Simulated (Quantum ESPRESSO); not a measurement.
# Run report: AlAs, density-of-states run (part 1 of 2)

The run: density-of-states run of AlAs (P1, 2 atoms in the cell). Method and program: Kohn-Sham DFT of a periodic cell, PW86PBE with D3(BJ), SSSP 1.3 efficiency PBE, no spin polarisation (Quantum ESPRESSO 7.5).

The structure derives from an entry of the Crystallography Open Database.

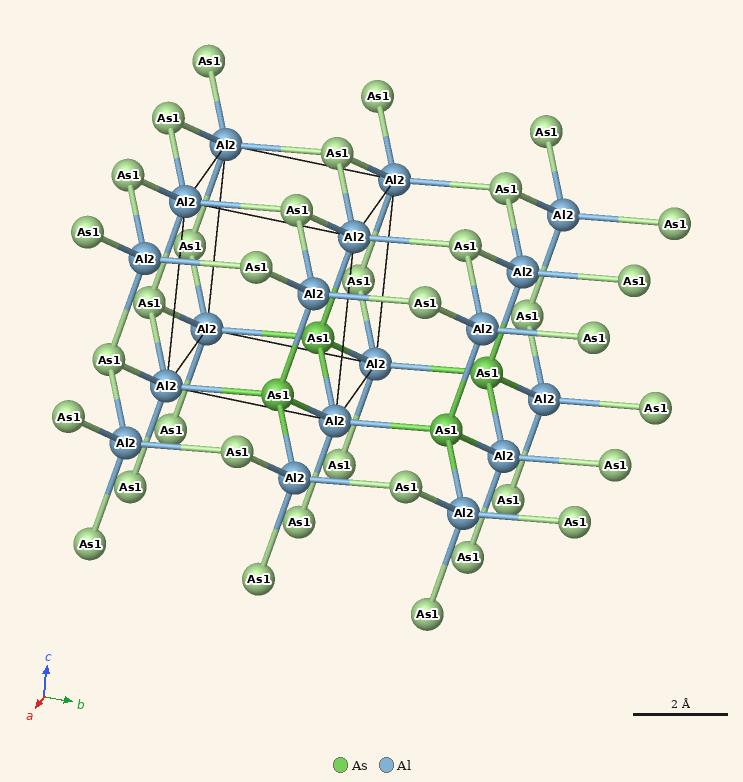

**Figure 1.** The structure as given in the input (ball-and-stick view of the reduced cell, repeated 2 × 2 × 1, seen slightly off an axis; neighbours outside the cell are drawn fainter; atoms are numbered from 1 in the order of the input).

## Results in brief

```json
{"quantity": "outcome", "value": "converged"}
{"quantity": "space group (tolerance 0.01 Å)", "value": "P1 (1)"}
{"quantity": "electrons treated", "value": "8"}
{"quantity": "free energy", "value": "−792.5828 eV"}
{"quantity": "Fermi energy", "value": "5.905 eV"}
{"quantity": "gap on the k-point mesh", "value": "1.23 eV"}
{"quantity": "pressure", "value": "2.58 GPa"}
{"quantity": "largest force (length of the vector)", "value": "0.296 eV/Å"}
{"quantity": "hardware", "value": "1 thread of Arm Neoverse V1, 24 GiB of memory available, shared host"}
{"quantity": "wall time", "value": "5.8 min"}
{"quantity": "peak memory", "value": "0.3 GiB"}
```

The record of the run, not the program, notes: potentials made for another functional. Points of doubt noted for this run: potentials made for another functional.

## Input file
```
&CONTROL
  calculation = 'scf'
  prefix = 'pwscf'
  outdir = './tmp'
  pseudo_dir = './pseudo'
  tprnfor = .true.
  tstress = .true.
  disk_io = 'low'
/
&SYSTEM
  ibrav = 0
  nat = 2
  ntyp = 2
  ecutwfc = 55
  ecutrho = 440
  nbnd = 9
  input_dft = 'pw86pbe'
  occupations = 'smearing'
  smearing = 'gaussian'
  degauss = 0.00367493
  vdw_corr = 'grimme-d3'
  dftd3_version = 4
/
&ELECTRONS
  conv_thr = 4d-10
  electron_maxstep = 120
  mixing_beta = 0.5
/
ATOMIC_SPECIES
As    74.9216 As.pbe-n-rrkjus_psl.0.2.UPF
Al    26.9815 Al.pbe-n-kjpaw_psl.1.0.0.UPF
CELL_PARAMETERS angstrom
   0.0516910000    2.9026060000    2.9017500000
   2.7945170000    0.0481440000    2.9052960000
   2.7713200000    2.8829560000    0.0713410000
ATOMIC_POSITIONS crystal
As     0.7500000000    0.7500000000    0.7500000000
Al     0.0000000000    0.0000000000    0.0000000000
K_POINTS automatic
8 8 8 0 0 0
```

## File pp_density.in
```
&INPUTPP
  prefix = 'pwscf'
  outdir = './tmp'
  filplot = 'density.dat'
  plot_num = 0
/
&PLOT
  nfile = 1
  filepp(1) = 'density.dat'
  iflag = 3
  output_format = 6
  fileout = 'density.cube'
/
```

## File pp_potential.in
```
&INPUTPP
  prefix = 'pwscf'
  outdir = './tmp'
  filplot = 'potential.dat'
  plot_num = 11
/
&PLOT
  nfile = 1
  filepp(1) = 'potential.dat'
  iflag = 3
  output_format = 6
  fileout = 'potential.cube'
/
```

## File nscf.in
```
&CONTROL
  calculation = 'nscf'
  prefix = 'pwscf'
  outdir = './tmp'
  pseudo_dir = './pseudo'
  disk_io = 'low'
/
&SYSTEM
  ibrav = 0
  nat = 2
  ntyp = 2
  ecutwfc = 55
  ecutrho = 440
  nbnd = 9
  input_dft = 'pw86pbe'
  occupations = 'tetrahedra_opt'
  vdw_corr = 'grimme-d3'
  dftd3_version = 4
/
&ELECTRONS
  conv_thr = 1d-08
  electron_maxstep = 120
  mixing_beta = 0.5
/
ATOMIC_SPECIES
As    74.9216 As.pbe-n-rrkjus_psl.0.2.UPF
Al    26.9815 Al.pbe-n-kjpaw_psl.1.0.0.UPF
CELL_PARAMETERS angstrom
   0.0516910000    2.9026060000    2.9017500000
   2.7945170000    0.0481440000    2.9052960000
   2.7713200000    2.8829560000    0.0713410000
ATOMIC_POSITIONS crystal
As     0.7500000000    0.7500000000    0.7500000000
Al     0.0000000000    0.0000000000    0.0000000000
K_POINTS automatic
12 12 12 0 0 0
```

## File dos.in
```
&DOS
  prefix = 'pwscf'
  outdir = './tmp'
  fildos = 'dos.dat'
  Emin = -9
  Emax = 16
  DeltaE = 0.05
/
```

Launched with:
```bash
OMP_NUM_THREADS=1 pw.x -in pw.in > pw.out
OMP_NUM_THREADS=1 pp.x -in pp_density.in > pp_density.out
OMP_NUM_THREADS=1 pp.x -in pp_potential.in > pp_potential.out
OMP_NUM_THREADS=1 pw.x -in nscf.in > nscf.out
OMP_NUM_THREADS=1 dos.x -in dos.in > dos.out
```

## Output
```
This program is part of the open-source Quantum ESPRESSO suite
     for quantum simulation of materials; please cite
         "P. Giannozzi et al., J. Phys.:Condens. Matter 21 395502 (2009);
         "P. Giannozzi et al., J. Phys.:Condens. Matter 29 465901 (2017);
         "P. Giannozzi et al., J. Chem. Phys. 152 154105 (2020);
          URL
     in publications or presentations arising from this work. More details at

     file Al.pbe-n-kjpaw_psl.1.0.0.UPF: wavefunction(s)  3S 3P renormalized

     IMPORTANT: XC functional enforced from input :
     Exchange-correlation= PW86PBE
                           (   1   4  21   4   0   0   0)
     Any further DFT definition will be discarded
     Please, verify this is what you really want

     G-vector sticks info
     --------------------
     sticks:   dense  smooth     PW     G-vecs:    dense   smooth      PW
     Sum        1753     879    277                47673    16857    2951

     Using Slab Decomposition

     bravais-lattice index     =            0
     lattice parameter (alat)  =       7.7566  a.u.
     unit-cell volume          =     306.0342 (a.u.)^3
     number of atoms/cell      =            2
     number of atomic types    =            2
     number of electrons       =         8.00
     number of Kohn-Sham states=            9
     kinetic-energy cutoff     =      55.0000  Ry
     charge density cutoff     =     440.0000  Ry
     scf convergence threshold =      4.0E-10
     mixing beta               =       0.5000
     number of iterations used =            8  plain     mixing
     Exchange-correlation= PW86PBE
                           (   1   4  21   4   0   0   0)

     celldm(1)=   7.756617  celldm(2)=   0.000000  celldm(3)=   0.000000
     celldm(4)=   0.000000  celldm(5)=   0.000000  celldm(6)=   0.000000

     crystal axes: (cart. coord. in units of alat)
               a(1) = (   0.012593   0.707155   0.706946 )
               a(2) = (   0.680822   0.011729   0.707810 )
               a(3) = (   0.675170   0.702368   0.017381 )

     reciprocal axes: (cart. coord. in units 2 pi/alat)
               b(1) = ( -0.757793  0.710703  0.717121 )
               b(2) = (  0.738436 -0.727524  0.714585 )
               b(3) = (  0.750626  0.720358 -0.733942 )

     PseudoPot. # 1 for As read from file:
     As.pbe-n-rrkjus_psl.0.2.UPF
     Pseudo is Ultrasoft + core correction, Zval =  5.0
     Generated using "atomic" code by A. Dal Corso  v.5.0.99 svn rev. 10869
     Using radial grid of 1209 points,  4 beta functions with:
                l(1) =   0
                l(2) =   0
                l(3) =   1
                l(4) =   1
     Q(r) pseudized with 0 coefficients

     PseudoPot. # 2 for Al read from file:
     Al.pbe-n-kjpaw_psl.1.0.0.UPF
     Pseudo is Projector augmented-wave + core cor, Zval =  3.0
     Generated using "atomic" code by A. Dal Corso  v.5.1
     Shape of augmentation charge: PSQ
     Using radial grid of 1135 points,  6 beta functions with:
                l(1) =   0
                l(2) =   0
                l(3) =   1
                l(4) =   1
                l(5) =   2
                l(6) =   2
     Q(r) pseudized with 0 coefficients

     atomic species   valence    mass     pseudopotential
     As                5.00    74.92160     As( 1.00)
     Al                3.00    26.98150     Al( 1.00)

     No symmetry found

   Cartesian axes

     site n.     atom                  positions (alat units)
         1        As     tau(   1) = (   1.0264387   1.0659389   1.0741030  )
         2        Al     tau(   2) = (   0.0000000   0.0000000   0.0000000  )

     --------------------------------------------
     DFT-D3 Dispersion Correction (3-body terms):
     --------------------------------------------
       Reference C6 values for interpolation:

         atom   Coordination number   C6
         Al         0.000          1081.08
         Al         0.965           875.51
         Al         1.931           513.50
         Al         2.915           307.19
         As         0.000           525.90
         As         0.989           508.38
         As         1.979           482.50
         As         2.971           448.57

       Values used:

         atom   Coordination number  R0_AB[au]  C6      C8
         As         4.256            3.461    448.57  34550.01
         Al         4.202            3.789    307.19  29441.30

         Molecular C6 ( Ry / a.u.^6 ) =      1495.71

     number of k points=   260  Gaussian smearing, width (Ry)=  0.0037

     Number of k-points >= 100: set verbosity='high' to print them.

     Dense  grid:    47673 G-vectors     FFT dimensions: (  54,  54,  54)

     Smooth grid:    16857 G-vectors     FFT dimensions: (  40,  36,  36)

     Initial potential from superposition of free atoms

     starting charge       7.9975, renormalised to       8.0000
     Starting wfcs are    8 randomized atomic wfcs +    1 random wfcs

     Self-consistent Calculation

     iteration #  1     ecut=    55.00 Ry     beta= 0.50
     Davidson diagonalization with overlap
     ethr =  1.00E-02,  avg # of iterations =  5.7

     Threshold (ethr) on eigenvalues was too large:
     Diagonalizing with lowered threshold

     Davidson diagonalization with overlap
     ethr =  7.94E-04,  avg # of iterations =  1.1

     total energy              =     -58.24719902 Ry
     estimated scf accuracy    <       0.06399407 Ry

     iteration #  2     ecut=    55.00 Ry     beta= 0.50
     Davidson diagonalization with overlap
     ethr =  8.00E-04,  avg # of iterations =  1.0

     total energy              =     -58.25347400 Ry
     estimated scf accuracy    <       0.00689544 Ry

     iteration #  3     ecut=    55.00 Ry     beta= 0.50
     Davidson diagonalization with overlap
     ethr =  8.62E-05,  avg # of iterations =  2.9

     total energy              =     -58.25370889 Ry
     estimated scf accuracy    <       0.00098471 Ry

     iteration #  4     ecut=    55.00 Ry     beta= 0.50
     Davidson diagonalization with overlap
     ethr =  1.23E-05,  avg # of iterations =  3.9

     total energy              =     -58.25375823 Ry
     estimated scf accuracy    <       0.00001883 Ry

     iteration #  5     ecut=    55.00 Ry     beta= 0.50
     Davidson diagonalization with overlap
     ethr =  2.35E-07,  avg # of iterations =  2.7

     total energy              =     -58.25376230 Ry
     estimated scf accuracy    <       0.00000140 Ry

     iteration #  6     ecut=    55.00 Ry     beta= 0.50
     Davidson diagonalization with overlap
     ethr =  1.75E-08,  avg # of iterations =  1.4

     total energy              =     -58.25376256 Ry
     estimated scf accuracy    <       0.00000004 Ry

     iteration #  7     ecut=    55.00 Ry     beta= 0.50
     Davidson diagonalization with overlap
     ethr =  4.40E-10,  avg # of iterations =  2.8

     total energy              =     -58.25376257 Ry
     estimated scf accuracy    <          7.3E-09 Ry

     iteration #  8     ecut=    55.00 Ry     beta= 0.50
     Davidson diagonalization with overlap
     ethr =  9.10E-11,  avg # of iterations =  2.0

     total energy              =     -58.25376257 Ry
     estimated scf accuracy    <          8.8E-10 Ry

     iteration #  9     ecut=    55.00 Ry     beta= 0.50
     Davidson diagonalization with overlap
     ethr =  1.10E-11,  avg # of iterations =  2.0

     End of self-consistent calculation

     Number of k-points >= 100: set verbosity='high' to print the bands.

     the Fermi energy is     5.9053 ev

!    total energy              =     -58.25376257 Ry
     estimated scf accuracy    <          4.1E-11 Ry
     smearing contrib. (-TS)   =      -0.00000000 Ry
     internal energy E=F+TS    =     -58.25376257 Ry
```
